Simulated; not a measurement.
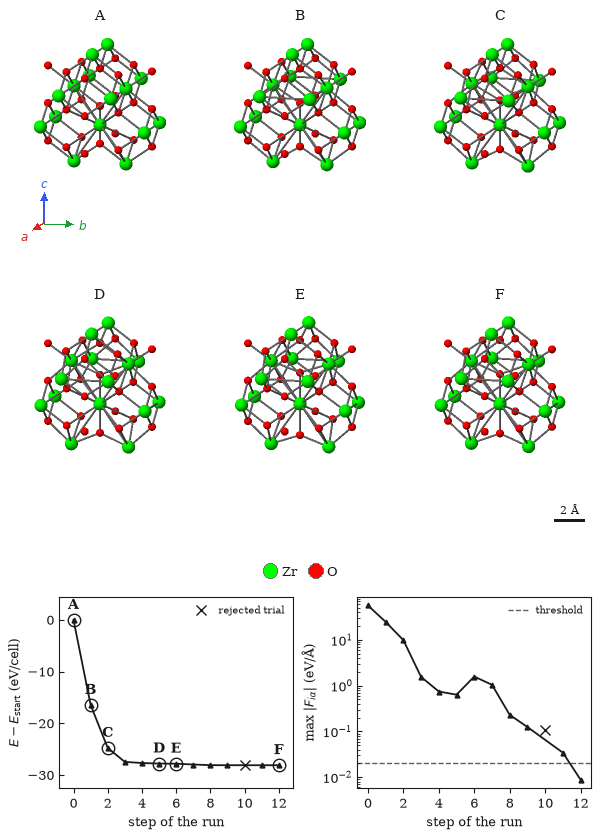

Frames of a relaxation of a defect cell of composition Zr7O16 (started half-way along a vacancy jump, in the symmetry of that start), marked on the history of the run. Style: ball-and-stick. Shown: the atoms within 5.0 Å of the atom that moves most (axes of the conventional cell (2 times the calculation's cell) (origin shifted)), slightly off an axis. Lengths and directions refer to the drawn axes.

Computed with an electronic-structure code, DFT PBE, scalar-relativistic, plane waves, PAW.

Input
```yaml
crystal:
  lattice:
    - [0.0, 5.1157963933, -5.1157963933]
    - [-5.1157963933, 0.0, -5.1157963933]
    - [-5.1157963933, 5.1157963933, 0.0]
  atoms:
    - { symbol: Zr, position: [0.25, 0.5, 0.0] }
    - { symbol: Zr, position: [0.0, 0.0, 0.0] }
    - { symbol: Zr, position: [0.5, 0.0, 0.0] }
    - { symbol: Zr, position: [0.0, 0.5, 0.5] }
    - { symbol: Zr, position: [0.5, 0.5, 0.5] }
    - { symbol: Zr, position: [0.0, 0.0, 0.5] }
    - { symbol: Zr, position: [0.5, 0.0, 0.5] }
    - { symbol: O, position: [0.625, 0.125, 0.125] }
    - { symbol: O, position: [0.125, 0.125, 0.125] }
    - { symbol: O, position: [0.625, 0.625, 0.125] }
    - { symbol: O, position: [0.125, 0.625, 0.125] }
    - { symbol: O, position: [0.625, 0.125, 0.625] }
    - { symbol: O, position: [0.125, 0.125, 0.625] }
    - { symbol: O, position: [0.625, 0.625, 0.625] }
    - { symbol: O, position: [0.125, 0.625, 0.625] }
    - { symbol: O, position: [0.875, 0.375, 0.375] }
    - { symbol: O, position: [0.375, 0.375, 0.375] }
    - { symbol: O, position: [0.875, 0.875, 0.375] }
    - { symbol: O, position: [0.375, 0.875, 0.375] }
    - { symbol: O, position: [0.875, 0.375, 0.875] }
    - { symbol: O, position: [0.375, 0.375, 0.875] }
    - { symbol: O, position: [0.875, 0.875, 0.875] }
    - { symbol: O, position: [0.375, 0.875, 0.875] }
basis:
  ecutwfc: 420
kpoints:
  mp_grid: { grid: [4, 4, 4] }
hamiltonian:
  xc: pbe
scf:
  occupations: { method: gaussian, width: 0.05 }
output:
  forces: true
  stress: true
  eigenvalues: true
  write_density: true
  write_potential: true
  elf: true
  volumetric_format: npy
relax:
  adjacent_minimum: "off"
  f_tol: 0.02
  max_steps: 60
  escape_saddle: false
```

Run as
```bash
dft run input.yaml --threads 4 --pin off --max-ram 9216MiB --backend cpu --events-out ev --progress --plain --runs-dir out
```

> What happens along the run?

The largest moves, 0.74 Å, are those of O11 and O21. O11 goes along +c. Largest moves by element: O 0.74 Å, Zr 0.30 Å. The lattice vectors keep their values. Some distances before and after: Zr1–O11 1.279 → 2.017 Å, Zr6–Zr7 3.617 → 3.180 Å, Zr2–Zr4 3.617 → 3.251 Å, Zr2–O18 2.215 → 2.516 Å. Bond angles that change, for instance: Zr6–O18–Zr7 109.5° → 137.8°, Zr3–O21–Zr5 109.5° → 137.2°, Zr1–O21–Zr3 125.3° → 111.4°. After 11 accepted moves (12 points after the start) the energy has fallen by 28.083 eV per cell of the calculation. The largest force component goes from 57 to 0.0088 eV/Å. The line search rejected the trial step at point 10 of the run, counted from 0. The run took 3.5 min on 4 threads of Arm Neoverse V2, on a shared host, peak memory 1.2 GiB. From step 0 to 1: O atoms move most (0.20 Å), energy −16.443 eV per cell of the calculation. From step 1 to 2: O atoms move most (0.19 Å), energy −8.304 eV per cell of the calculation. From step 2 to 5: O atoms move most (0.31 Å), energy −3.016 eV per cell of the calculation. From step 5 to 6: O atoms move most (0.20 Å), energy −27.3 meV per cell of the calculation. From step 6 to 12: O atoms move most (0.11 Å), energy −0.293 eV per cell of the calculation.

```csv
step,"E − E(0), meV/atom","largest force component, eV/Å",note
0,0.00,56.8198,
1,-714.91,24.8635,
2,-1075.96,9.8994,
3,-1193.05,1.5536,
4,-1202.37,0.7469,
5,-1207.09,0.6366,
6,-1208.27,1.5849,
7,-1214.92,1.0469,
8,-1220.44,0.2305,
9,-1220.87,0.1249,
10,-1220.85,0.1085,rejected
11,-1221.00,0.0343,
12,-1221.02,0.0088,
```

Limits of the set-up: the periodic images lie only 7.2 Å apart, so the values are limited by the cell's size.
